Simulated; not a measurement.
A Fermi-surface calculation for SrPd (Cmcm).

```
CELL_PARAMETERS angstrom
2.12616 -5.66968 0.00000
2.12616 5.66968 0.00000
0.00000 0.00000 4.52184
ATOMIC_POSITIONS crystal
Sr 0.86069 0.13931 0.75000
Sr 0.13931 0.86069 0.25000
Pd 0.57059 0.42941 0.75000
Pd 0.42941 0.57059 0.25000
```

Method: DFT PBE, scalar-relativistic, plane waves, PAW; levels and slopes on a dense k mesh at the converged density. No spin polarisation. Mesh 20×20×18, interpolated with the band slopes. Unrelaxed database geometry. The cell comes from a database of computed structures, not from a measurement.

Two bands cross the Fermi level; this is a three-dimensional metal. The density of states at the Fermi level is 1.5 states/eV per primitive cell. The intraband plasma frequencies along the cartesian axes x, y and z of the cell as given are 1.8, 1.8 and 2.2 eV.

Band 28: one hole pocket in a ring or shell around Γ (1.8 % of the zone); mean Fermi speed 2.9 × 10⁵ m/s.
Band 29: two electron pockets centred at Σ₀ (each 0.71 % of the zone) and four electron pockets away from the named points and lines, no more than about three mesh steps wide (each 0.09 % of the zone).
A pocket cut by a face of the zone is counted once with the part on the opposite face.

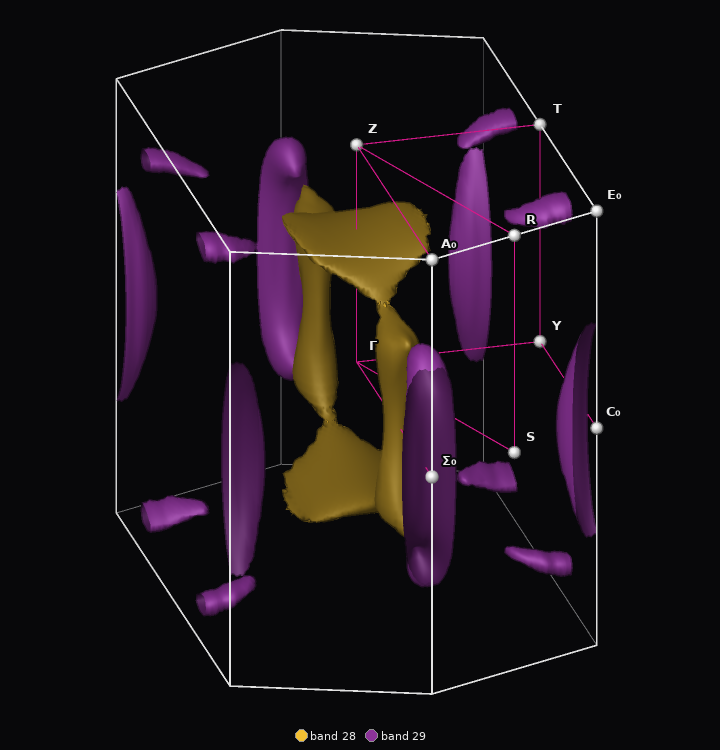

Each colour is one band. The brighter face of a sheet looks towards empty states.

Spin-orbit coupling is left out; with Sr and Pd it can split, shift or remove sheets. Necks and pockets thinner than about two mesh steps aren't resolved, so separate pockets may in truth be joined.

Time for the whole run: 4 min on 1 thread of Arm Neoverse V1, on a shared host, peak memory 1.9 GiB.
